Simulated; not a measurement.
Start from this file.

```
Sr
1.0
     4.31000    0.00000    0.00000
    -2.15500    3.73257    0.00000
     0.00000    0.00000    7.05000
Sr
2
Direct
  0.33333 0.66667 0.25000
  0.66667 0.33333 0.75000
```

Question: Work out the structure from the coordinates.

Answer: The element is strontium. It is primitive hexagonal, space group P6_3/mmc (No. 194). The structure is of the kind named hexagonal close-packed (Mg type). The cell holds two atoms. Sr sits among twelve Sr in an anticuboctahedral arrangement at 4.31 Å. The bonds build a three-dimensional framework.

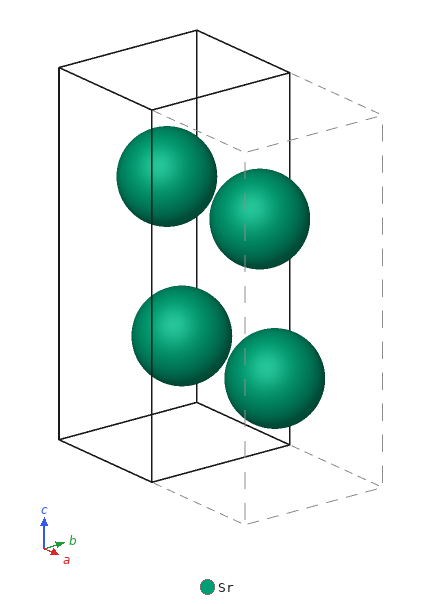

The figure gives a spheres-only picture of the atoms, viewed slightly off an axis. One conventional unit cell is drawn solid; the view covers 2×1×1 cells.

It goes back to a structure as deposited in the Crystallography Open Database. Earlier steps of the study may have refined or changed the cell and positions. It went into a calculation with the program.

Run time: the PBE+D3(BJ) single point behind this (2 atoms in its input) took 3.2 s (wall time) on one thread (processor not recorded). The command was `dft run input.yaml --threads 1 --pin off --max-ram 1331MiB --backend cpu --events-out ev --progress --plain --runs-dir out`. The program was a development build.
